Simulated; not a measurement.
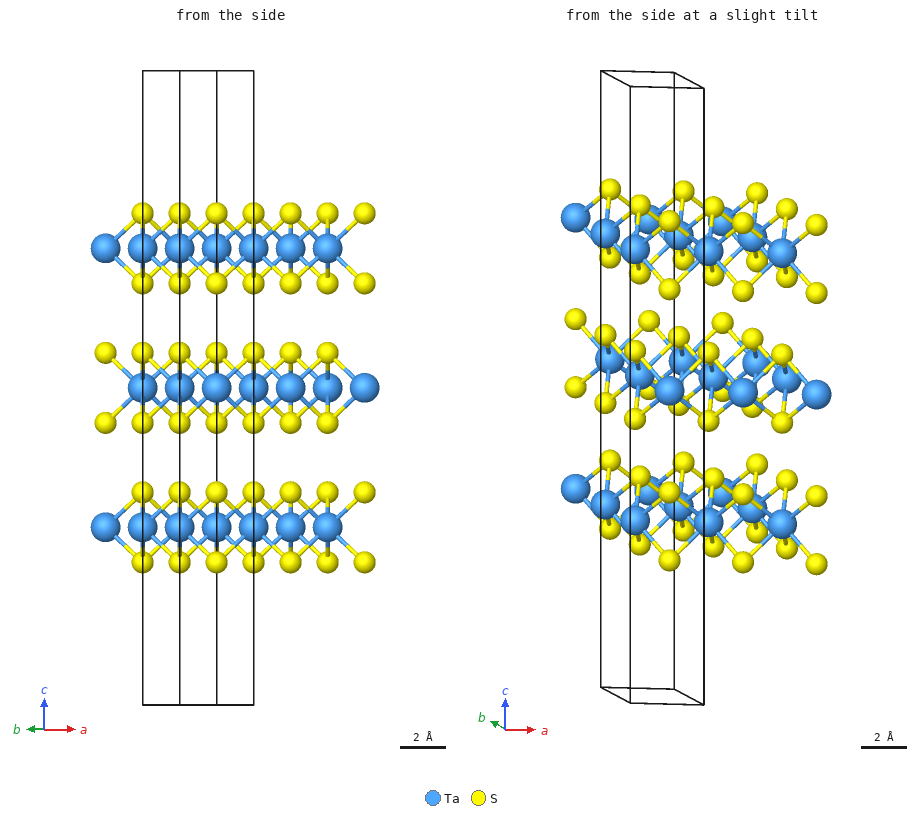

A ball-and-stick picture of a periodic slab, seen from the side and from the side at a slight tilt. The surface normal points up in side views; the box is the simulation cell. 3×3 cells are drawn in the plane, with atoms at the edges repeated.

The cell holds 3 Ta, 6 S.

How is each face terminated?

The top face ends in S, the bottom face in S. The two faces are alike.

What is the thickness of the slab?

About 16 Å from the lowest to the highest atom, with about 13 Å of vacuum to the next image.

What is the order of the atomic planes, starting from the top?

Nine planes: S / Ta / S / S / Ta / S / S / Ta / S.

The structure was taken from a structure listed in the Materials Project, with elements exchanged, so it need not be a known form of the compound. What is shown is the relaxed result from DFT PBEsol, scalar-relativistic, plane waves, PAW.

The PBEsol cell relaxation behind this (9 atoms in its input) needed 2.8 min of wall time on 2 threads of Intel Xeon Platinum 8488C (Sapphire Rapids), with a peak memory of 0.74 GiB. The host was shared, so the time is rough. The program was a development build.
